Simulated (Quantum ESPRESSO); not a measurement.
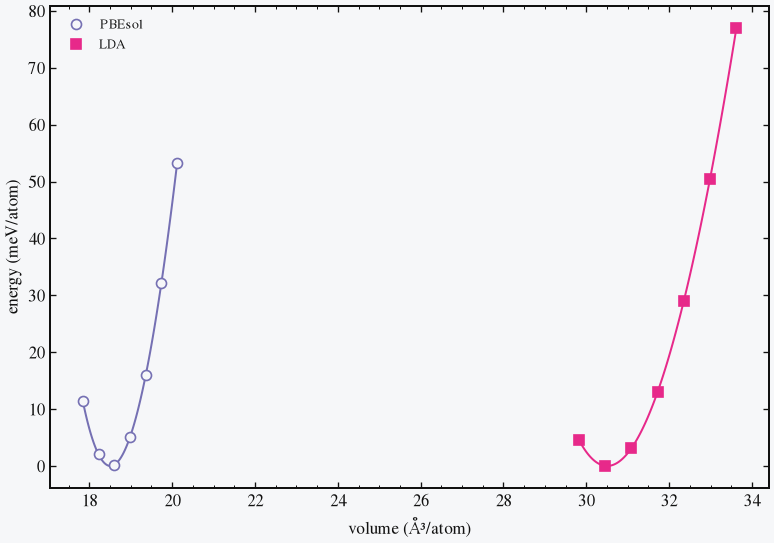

The picture above shows the energy against volume, with one curve for each functional, for MoS₂ (space group P-3m1).

How it was computed, with Quantum ESPRESSO 7.5: plane-wave DFT, no spin polarisation; energies at scaled volumes of the given cell, shape and fractions fixed, counted from the fit's minimum, third-order Birch-Murnaghan fit. All runs: no spin polarisation.

- occupations: Fermi–Dirac
- smearing width: 0.05 eV

Settings that differ: PBEsol: density cutoff 4350 eV, wave cutoff 1090 eV, k mesh 9×9×4, potentials PseudoDojo-0.4.1-SR-PBEsol-standard; LDA: density cutoff 4900 eV, wave cutoff 612 eV, k mesh 10×10×2, potentials GBRV-1.5-LDA.

The numbers behind the figure:

PBEsol:
| volume (Å³/atom) | energy (meV/atom) |
| --- | --- |
| 17.84 | 11.37 |
| 18.22 | 2.03 |
| 18.60 | 0.20 |
| 18.98 | 5.08 |
| 19.36 | 15.97 |
| 19.74 | 32.23 |
| 20.12 | 53.29 |

LDA:
| volume (Å³/atom) | energy (meV/atom) |
| --- | --- |
| 29.82 | 4.64 |
| 30.45 | 0.03 |
| 31.09 | 3.08 |
| 31.72 | 12.98 |
| 32.36 | 29.01 |
| 32.99 | 50.52 |
| 33.62 | 76.92 |

Keep in mind: the atomic fractions, and in a volume scan the shape, are frozen while scaling, which makes layered, chain and framework solids too stiff.

Wall-clock times: PBEsol equation of state (3 atoms), 7.4 min on one thread; LDA equation of state (6 atoms), 13 min on 2 MPI ranks. They ran on Arm Neoverse V1. Launch command of the longer: `OMP_NUM_THREADS=1 mpirun -n 2 pw.x -nk 2 -in pw.in > pw.out`. Each time covers all that its run computed. The hosts were shared with other jobs, which can slow a run.
